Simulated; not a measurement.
# Band-structure calculation of ZnSeO₃ (part 2 of 2)

Continued. System: ZnSeO₃ (20 atoms in the cell). Method: DFT, PBE0, plane waves, PAW, no spin polarisation; cutoff 420 eV, 4×2×4 k-mesh, fixed occupations. The structure derives from a Materials Project entry. The geometry comes from this level: r2SCAN.

Geometry of the input (Å; fractional positions):
```
5.9291  0.0000  0.0000
0.0000  7.6598  0.0000
0.0000  0.0000  5.0459
Zn 0.0000  0.5000  0.5000
Zn 0.5000  0.5000  0.0000
Zn 0.5000  0.0000  0.0000
Zn 0.0000  0.0000  0.5000
Se 0.9729  0.7500  0.0160
Se 0.5271  0.2500  0.5160
Se 0.4729  0.7500  0.4840
Se 0.0271  0.2500  0.9840
O  0.1878  0.4223  0.8679
O  0.3122  0.5777  0.3679
O  0.6878  0.0777  0.6321
O  0.8122  0.9223  0.1321
O  0.8122  0.5777  0.1321
O  0.6878  0.4223  0.6321
O  0.3122  0.9223  0.3679
O  0.1878  0.0777  0.8679
O  0.0743  0.2500  0.3203
O  0.4257  0.7500  0.8203
O  0.5743  0.2500  0.1797
O  0.9257  0.7500  0.6797
```

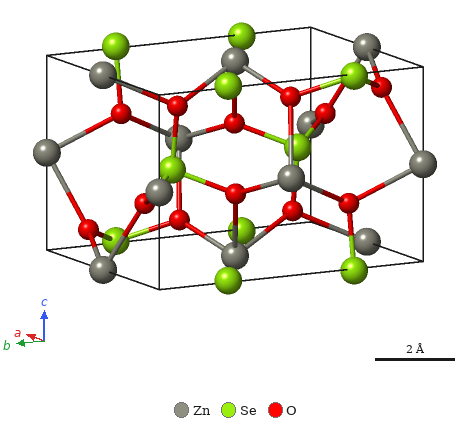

Fig. 1: The input geometry (ball-and-stick view of the cell of the calculation, seen at an oblique angle).

### The program's output, continued
```
SCF iter   1: F=—  HF=-41955.906113 eV  |F-HF|=—  |Δ(HF+E_count)|=         —  Δρ=1.34e-4  dr2=2.14e-5  ethr=4.59e-6  ⟨swp⟩=2.3  Hψ=4023  notcnv=0
preconditioner: auto → none  [insulator: Δε(μ)=5.914 eV  Ē_g=14.893 eV  n_scr=70 (ndim 8)  ℏωp=29.4 eV  f_vac=0.000]
SCF iter   2: F=—  HF=-41955.906128 eV  |F-HF|=—  |Δ(HF+E_count)|=   1.48e-5  Δρ=4.72e-5  dr2=4.28e-6  ethr=1.04e-8  ⟨swp⟩=4.1  Hψ=7327  notcnv=0
SCF iter   3: F=—  HF=-41955.906140 eV  |F-HF|=—  |Δ(HF+E_count)|=   1.14e-5  Δρ=2.99e-5  dr2=1.29e-6  ethr=1.23e-9  ⟨swp⟩=4.8  Hψ=6164  notcnv=0
SCF iter   4: F=—  HF=-41955.906139 eV  |F-HF|=—  |Δ(HF+E_count)|=   2.26e-7  Δρ=1.12e-5  dr2=2.21e-7  ethr=5.71e-10  ⟨swp⟩=3.0  Hψ=4579  notcnv=0
SCF iter   5: F=—  HF=-41955.906140 eV  |F-HF|=—  |Δ(HF+E_count)|=   4.08e-7  Δρ=1.01e-5  dr2=1.52e-7  ethr=8.77e-11  ⟨swp⟩=5.3  Hψ=5526  notcnv=0  defer=2
SCF iter   6: F=—  HF=-41955.906140 eV  |F-HF|=—  |Δ(HF+E_count)|=   6.07e-8  Δρ=1.40e-6  dr2=5.51e-9  ethr=7.88e-11  ⟨swp⟩=3.0  Hψ=5208  notcnv=0
SCF iter   7: F=-41955.906140 eV  HF=-41955.906140 eV  |F-HF|=5.43e-9  |Δ(HF+E_count)|=   2.51e-8  Δρ=1.90e-6  dr2=6.52e-9  ethr=3.57e-12 (applied; sched 1.34e-12)  ⟨swp⟩=6.0  Hψ=6243  notcnv=0  defer=3
SCF 3 converged in 7 iterations: F = -41955.906140 eV  dr2 = 6.52e-9
  Residual-converged pass: ⟨swp⟩=2.0  Hψ=3736  notcnv=0  max |occ|·‖R‖ = 1.1e-6 eV (tolerance 1.4e-6 eV)  dr2=6.52e-9  dr2_onsite=4.61e-10  max |Δocc| = 0.0e0
hybrid outer 2: dexx = +1.476e-5 eV, tail = 4.99e-7 eV, Δε = 4.51e-3 eV (about 1.61e-4 eV left of the loop's levels), ΔF = 2.21e-2 eV/Å (tail 3.64e-3)
Exchange kernel: α = 0.2500, full range, Wigner–Seitz truncation, v(0) = 12734.8272 eV·Å³, q-mesh 4×2×4, nearest image of the exchange supercell L = 15.32 Å, pair-density grid 36×48×30, without the augmentation charges, whose exchange is taken in its separable form by FFT convolution over the k-point mesh (sized by the pseudopotential files, 40×54×36 at the most), smooth part of the exact exchange by density-matrix convolution in up to 7.03 GiB of GPU memory as planned if the GPU has room (build and FFT work areas not counted)
Frozen-core exchange: fock
SCF iter   1: F=—  HF=-41955.906140 eV  |F-HF|=—  |Δ(HF+E_count)|=         —  Δρ=5.46e-6  dr2=3.39e-8  ethr=1.36e-9  ⟨swp⟩=4.8  Hψ=4178  notcnv=0
preconditioner: auto → none  [insulator: Δε(μ)=5.913 eV  Ē_g=14.893 eV  n_scr=70 (ndim 8)  ℏωp=29.4 eV  f_vac=0.000]
SCF iter   2: F=-41955.906140 eV  HF=-41955.906140 eV  |F-HF|=1.19e-9  |Δ(HF+E_count)|=  3.35e-10  Δρ=1.64e-6  dr2=3.97e-9  ethr=1.49e-11  ⟨swp⟩=4.0  Hψ=6061  notcnv=0
SCF 4 converged in 2 iterations: F = -41955.906140 eV  dr2 = 3.97e-9
  Residual-converged pass: ⟨swp⟩=2.3  Hψ=3805  notcnv=0  max |occ|·‖R‖ = 1.6e-6 eV (tolerance 1.6e-6 eV)  dr2=3.96e-9  dr2_onsite=9.63e-10  max |Δocc| = 0.0e0
hybrid outer 3: dexx = +1.325e-8 eV, tail = 1.04e-8 eV, Δε = 1.18e-4 eV (about 2.70e-5 eV left of the loop's levels), ΔF = 4.10e-4 eV/Å (tail 4.80e-4)
the search or the solves at the SCF's close seem to have found levels that the self-consistency loop had missed (the run counts 1). By its estimate they hold under 1e-12 electrons; where the run keeps them, the occupations were computed again with them
NSCF: frozen V_eff on 11 k-points
hybrid SCF converged: 3 outer / 16 inner (+3 warm-up), last move |dexx| = 1.33e-8 eV, tail = 1.04e-8 eV
Stability not checked: this state was not tested for a lower state beside it, because the functional holds exact exchange (a hybrid, or Hartree-Fock), whose exchange loop this test does not read (fock_operator; see scf.lower_state_search)
Free energy (F): -41955.906140 eV
Frozen-core exchange: fock
Harris-Foulkes:  -41955.906140 eV  (|F-HF|=1.19e-9)
Internal energy: -41955.906140 eV  (E = F + TS)
E sigma→0 (E₀):  -41955.906140 eV
Fermi energy:    6.816056 eV
--- Per-component energies (eV) ---
  E_band       = -1930.423094
  E_kinetic    = 3098.556931
  E_local      = -19350.595178  (includes V_loc(G=0)·N_el)
  E_nonlocal   = 716.658998
  E_hartree    = 8556.724675
  E_xc         = -1415.383347
  E_vxc        = -1323.858912  (∫ρ·V_xc dr)
  E_exx        = -749.908666  (= α·E_x^exact, valence–valence)
  E_paw        = -16587.844965  (= ΣΔE_a)
  E_vpaw       = -684.839109  (= ΣTr[D̂ρ^β])
  E_aug_tail   = 0.024990  (compensation charges beyond the density's cutoff)
  E_ewald      = -16221.774803
  E_core_change = -2.364773  (= ΣΔE_core)
  E_smearing   = -0.000000  (= −TS)
  E_closure    = -0.000002  (closes the sum)
  Σ components = -41955.906140   (vs F -41955.906140, Δ=-7.28e-12)
--- Forces (eV/Å), atoms counted from 1 ---
  atom   1  Zn     0.00000000     0.00000000     0.00000000
  atom   2  Zn    -0.00000000     0.00000000     0.00000000
  atom   3  Zn    -0.00000000     0.00000000     0.00000000
  atom   4  Zn     0.00000000    -0.00000000     0.00000000
  atom   5  Se    -0.49245914     0.00000000    -0.15671378
  atom   6  Se     0.49245914     0.00000000    -0.15671378
  atom   7  Se    -0.49245914     0.00000000     0.15671378
  atom   8  Se     0.49245914     0.00000000     0.15671378
  atom   9  O     -0.27554328    -0.37361658     0.14309443
  atom  10  O      0.27554328     0.37361658     0.14309443
  atom  11  O     -0.27554328     0.37361658    -0.14309443
  atom  12  O      0.27554328    -0.37361658    -0.14309443
  atom  13  O      0.27554328     0.37361658    -0.14309443
  atom  14  O     -0.27554328    -0.37361658    -0.14309443
  atom  15  O      0.27554328    -0.37361658     0.14309443
  atom  16  O     -0.27554328     0.37361658     0.14309443
  atom  17  O     -0.04700809     0.00000000    -0.44905372
  atom  18  O      0.04700809     0.00000000    -0.44905372
  atom  19  O     -0.04700809     0.00000000     0.44905372
  atom  20  O      0.04700809     0.00000000     0.44905372
  max |Σ_I F_I| component: 3.31e-24 eV/Å
--- Stress (GPa, compression-positive) ---
       -0.327078       0.000000       0.000000
        0.000000      -1.356112       0.000000
        0.000000       0.000000      -1.119238
  P = ⅓ Tr σ = -0.9341 GPa (-9.341 kbar)
--- Band table (eV; the first three rows and the last of 18) ---
  k-point 0: bands = ["-45.8682", "-45.8681", "-45.8680", "-45.8679", "-45.8614", "-45.8613", "-45.8609", "-45.8608", "-45.7091", "-45.7089", "-45.7089", "-45.7088", "-45.7041", "-45.7041", "-45.7035", "-45.7035", "-45.6462", "-45.6461", "-45.6460", "-45.6459", "-15.8707", "-15.2903", "-15.1732", "-15.0482", "-13.3029", "-12.9939", "-12.8487", "-12.8159", "-12.7664", "-12.7182", "-12.6639", "-12.5324", "-5.5189", "-4.8585", "-4.5019", "-4.2828", "-0.8611", "-0.8226", "-0.7591", "-0.7336", "-0.4130", "-0.0950", "-0.0741", "-0.0620", "0.0409", "0.0915", "0.3309", "0.3469", "0.5092", "0.5251", "0.5809", "0.5964", "0.6354", "0.6844", "0.7143", "0.7384", "0.7635", "0.7642", "0.7846", "0.8008", "1.0567", "1.1822", "1.5175", "1.6992", "1.8502", "1.9939", "2.1883", "2.2560", "2.9457", "2.9627", "2.9707", "3.3629", "3.5998", "3.7355", "4.0475", "4.1296", "4.2769", "4.4114", "4.6171", "4.8187", "5.0696", "5.1269", "5.2000", "5.4000", "5.4867", "5.6565", "5.7485", "5.7953", "5.8421", "5.8491", "6.5029", "6.7002", "13.0210", "13.4939", "13.7713", "14.3125", "14.4048", "14.4966", "14.7946", "15.0374", "15.4844"]
  k-point 1: bands = ["-45.8682", "-45.8681", "-45.8680", "-45.8679", "-45.8614", "-45.8613", "-45.8609", "-45.8609", "-45.7090", "-45.7090", "-45.7089", "-45.7088", "-45.7040", "-45.7040", "-45.7036", "-45.7036", "-45.6462", "-45.6461", "-45.6460", "-45.6459", "-15.7445", "-15.2472", "-15.2067", "-15.0445", "-13.2220", "-13.0725", "-12.9021", "-12.8741", "-12.8599", "-12.8125", "-12.6402", "-12.5430", "-5.4365", "-4.7861", "-4.5742", "-4.5554", "-0.7440", "-0.6343", "-0.4582", "-0.3950", "-0.3046", "-0.2222", "-0.1473", "-0.0991", "-0.0798", "0.1293", "0.1890", "0.4005", "0.5034", "0.5501", "0.5778", "0.5997", "0.6698", "0.6993", "0.7302", "0.7556", "0.8200", "0.9592", "0.9992", "1.0459", "1.1389", "1.2751", "1.2974", "1.4160", "1.6319", "1.8999", "2.2237", "2.5404", "2.7668", "2.9759", "3.2265", "3.5287", "3.6003", "3.6557", "4.0585", "4.1230", "4.2005", "4.5498", "4.5508", "4.5945", "4.6942", "4.8851", "5.2952", "5.3917", "5.5325", "5.5496", "5.7011", "5.7297", "5.8512", "6.1312", "6.2955", "6.6451", "13.3179", "13.4446", "13.5262", "13.7806", "13.9359", "14.1356", "15.2114", "15.2625", "15.2718"]
  k-point 2: bands = ["-45.8681", "-45.8681", "-45.8680", "-45.8680", "-45.8613", "-45.8613", "-45.8609", "-45.8609", "-45.7090", "-45.7090", "-45.7089", "-45.7089", "-45.7038", "-45.7038", "-45.7038", "-45.7038", "-45.6462", "-45.6462", "-45.6460", "-45.6460", "-15.4577", "-15.4577", "-15.0941", "-15.0941", "-13.0594", "-13.0594", "-13.0222", "-13.0222", "-12.9358", "-12.9358", "-12.5867", "-12.5867", "-5.1184", "-5.1184", "-4.6386", "-4.6386", "-0.5701", "-0.5701", "-0.3349", "-0.3349", "-0.1543", "-0.1543", "-0.0971", "-0.0971", "0.1633", "0.1633", "0.2935", "0.2935", "0.4079", "0.4079", "0.5556", "0.5556", "0.6879", "0.6879", "0.6936", "0.6936", "0.9208", "0.9208", "1.1313", "1.1313", "1.2351", "1.2351", "1.4904", "1.4904", "2.0376", "2.0376", "2.3871", "2.3871", "2.6635", "2.6635", "3.2779", "3.2779", "3.6705", "3.6705", "3.8093", "3.8093", "4.3778", "4.3778", "4.6520", "4.6520", "4.8636", "4.8636", "5.0377", "5.0377", "5.6999", "5.6999", "5.7555", "5.7555", "5.8753", "5.8753", "6.4088", "6.4088", "13.2002", "13.2002", "13.6424", "13.6424", "13.6808", "13.6808", "15.3703", "15.3703", "15.4738"]
  k-point 17: bands = ["-45.8680", "-45.8680", "-45.8680", "-45.8680", "-45.8611", "-45.8611", "-45.8611", "-45.8611", "-45.7089", "-45.7089", "-45.7089", "-45.7089", "-45.7038", "-45.7038", "-45.7038", "-45.7038", "-45.6461", "-45.6461", "-45.6461", "-45.6461", "-15.2718", "-15.2718", "-15.2718", "-15.2718", "-13.0777", "-13.0777", "-13.0777", "-13.0777", "-12.7449", "-12.7449", "-12.7449", "-12.7449", "-4.8698", "-4.8698", "-4.8698", "-4.8698", "-0.4441", "-0.4441", "-0.4441", "-0.4441", "-0.0145", "-0.0145", "-0.0145", "-0.0145", "0.4682", "0.4682", "0.4682", "0.4682", "0.5284", "0.5284", "0.5284", "0.5284", "0.6746", "0.6746", "0.6746", "0.6746", "0.9857", "0.9857", "0.9857", "0.9857", "1.2093", "1.2093", "1.2093", "1.2093", "1.8084", "1.8084", "1.8084", "1.8084", "3.2177", "3.2177", "3.2177", "3.2177", "3.9817", "3.9817", "3.9817", "3.9817", "4.1019", "4.1019", "4.1019", "4.1019", "4.9895", "4.9895", "4.9895", "4.9895", "5.4811", "5.4811", "5.4811", "5.4811", "6.4699", "6.4699", "6.4699", "6.4699", "13.5240", "13.5240", "13.5240", "13.5240", "14.1519", "14.1519", "14.1519", "14.1519", "15.4984"]
```

### Results in brief

| quantity | value |
| --- | --- |
| outcome | converged |
| space group (tolerance 0.01 Å) | Pnma (62) |
| electrons treated | 184 |
| free energy | −41955.9061 eV |
| Fermi energy | 6.816 eV |
| gap on the k-point mesh | 5.91 eV |
| pressure | −0.93 GPa |
| largest force (length of the vector) | 0.517 eV/Å |
| hardware | 1 × NVIDIA H100 80GB HBM3, 2 threads of AMD EPYC (Zen 3), 1656 GiB of memory available, shared host |
| wall time | 2.7 min (CPU time 4.8 min) |
| peak memory | 4.4 GiB |

### Remarks

The program warns: the exchange loop's threshold is looser than advised for the stress; the SCF threshold is looser than advised for the printed stress.
